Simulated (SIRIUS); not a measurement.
**Energy of PbO2 along an even scaling of the cell**

System: PbO2 (3 atoms in the cell).
Method: Kohn-Sham DFT of a periodic cell, PBE, dojo-sr-pbe-0.4.1-standard, no spin polarisation (SIRIUS 7.10.0).

The 7 runs differ only in the geometry, by an even scaling of the cell at fixed fractional positions. The structure derives from a Materials Project entry.

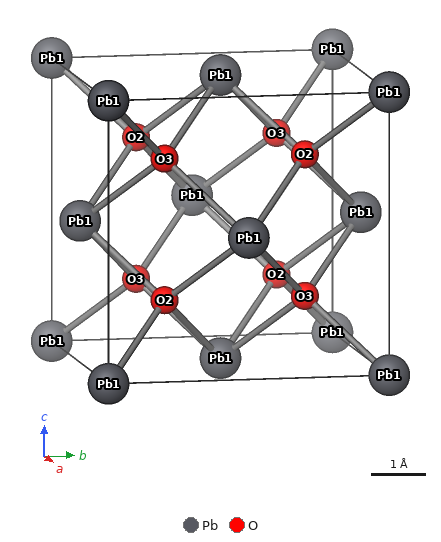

Figure 1. The structure of run 4 (ball-and-stick view of the cell 4 times as large as that of the calculation, set on its symmetry axes, seen slightly off an axis; atoms are numbered from 1 in the order of the input).

### Input of run 4
```
{
  "control": {
    "processing_unit": "cpu",
    "verbosity": 2,
    "num_bands_to_print": 21,
    "print_forces": true,
    "print_stress": true
  },
  "parameters": {
    "electronic_structure_method": "pseudopotential",
    "xc_functionals": ["XC_GGA_X_PBE", "XC_GGA_C_PBE"],
    "gk_cutoff": 9.2,
    "pw_cutoff": 18.4,
    "ngridk": [9, 9, 9],
    "shiftk": [0, 0, 0],
    "smearing": "fermi_dirac",
    "smearing_width": 0.0018374661,
    "num_bands": 21,
    "num_mag_dims": 0,
    "num_dft_iter": 100,
    "energy_tol": 1e-08,
    "density_tol": 1e-06
  },
  "iterative_solver": {
    "type": "davidson",
    "min_tolerance": 1e-10
  },
  "mixer": {
    "type": "anderson",
    "beta": 0.7,
    "max_history": 8
  },
  "settings": {
    "tol_ne": 1e-10
  },
  "unit_cell": {
    "lattice_vectors": [
      [0.0, 0.707106781187, 0.707106781187],
      [0.707106781187, 0.0, 0.707106781187],
      [0.707106781187, 0.707106781187, 0.0]
    ],
    "lattice_vectors_scale": 7.2210096223,
    "atom_coordinate_units": "lattice",
    "atom_types": ["Pb", "O"],
    "atom_files": {
      "Pb": "Pb.json",
      "O": "O.json"
    },
    "atoms": {
      "Pb": [
        [0.0, 0.0, 0.0]
      ],
      "O": [
        [0.75, 0.75, 0.75],
        [0.25, 0.25, 0.25]
      ]
    }
  }
}
```

Command:
```bash
upf_to_json Pb.upf
upf_to_json O.upf
OMP_NUM_THREADS=1 sirius.scf --input=sirius.json --output=out.json --task=0
```

Lattice vectors (Å) and fractional positions of run 4:
```
   0.000000    2.701992    2.701992
   2.701992    0.000000    2.701992
   2.701992    2.701992    0.000000
Pb  0.000000  0.000000  0.000000
O   0.750000  0.750000  0.750000
O   0.250000  0.250000  0.250000
```

Run 3 has the same physical settings and fractional positions; its lattice vectors (Å) are:
```
   0.000000    2.683857    2.683857
   2.683857    0.000000    2.683857
   2.683857    2.683857    0.000000
```

### Results, with one run withheld

| run | volume per atom (Å³) | free energy per atom, from the lowest run given (meV) | pressure (GPa) |
| --- | --- | --- | --- |
| 1 | 12.362 | 28.92 | 11.10 |
| 2 | 12.625 | 13.73 | 7.40 |
| 3 | 12.888 | ? | ? |
| 4 | 13.151 | 0.00 | 1.14 |
| 5 | 13.414 | 0.26 | −1.47 |
| 6 | 13.677 | 4.55 | −3.78 |
| 7 | 13.940 | 12.41 | −5.82 |

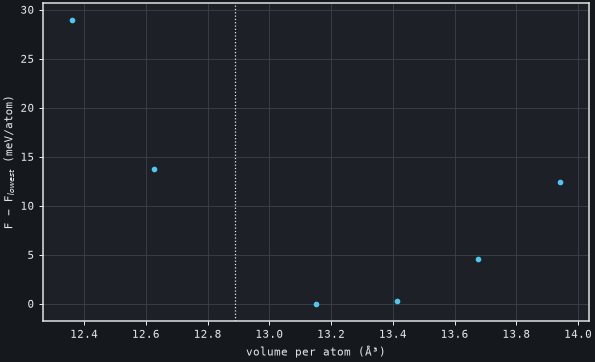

Figure 2. Free energy per atom of the runs given; the dotted line marks run 3.

Fit the runs given and predict run 3.

A cubic polynomial in V^(−2/3) (the Birch–Murnaghan form), fitted to the 6 runs given, misses them by at most 0.01 meV per atom. With x = V^(−2/3) − 0.17927 Å⁻², it reads F = −0.14804 + 639.73 x + 3.9025e+05 x² + 1.1084e+06 x³ (meV per atom). At run 3 it gives 4.30 meV per atom, and the run itself gives 4.30. The slope of the fit gives a pressure −dF/dV of 4.12 GPa there, and the run prints 4.09 GPa. The fit has its minimum at 13.266 Å³ per atom, where V d²F/dV² gives 132 GPa: the bulk modulus at this level, since symmetry fixes the shape and the positions.

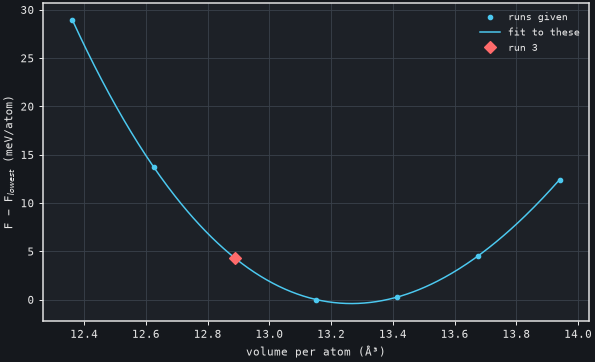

Figure 3. The fit and the withheld run.

### Some lines of the output (run 3)
```
[...]
[find] Total energy                   :    -103.37048144 (Ha),    -206.74096288 (Ry)
[find] Free energy (E-TS)             :    -103.37070007 (Ha),    -206.74140015 (Ry)
[find] Efermi                         :       0.38009901
[find] Total energy                   :    -103.37048147 (Ha),    -206.74096294 (Ry)
[find] Free energy (E-TS)             :    -103.37070009 (Ha),    -206.74140018 (Ry)
[find] Efermi                         :       0.38012880
[find] Total energy                   :    -103.37048147 (Ha),    -206.74096293 (Ry)
[find] Efermi                         :       0.38011949
[find] Total energy                   :    -103.37048146 (Ha),    -206.74096293 (Ry)
[find] Efermi                         :       0.38011654
[find] Efermi                         :       0.38011698
[find] Efermi                         :       0.38011705
[find] Efermi                         :       0.38011712
[find] Efermi                         :       0.38011713
```

Notes: Spin–orbit coupling is left out, which matters for Pb.

Run times: 7 timed runs behind this (PBE single point; inputs of 3 atoms) took 67 to 77 s of wall time each (median 72 s), on one thread of Arm Neoverse V2. The hosts were shared with other jobs, which can slow a run.
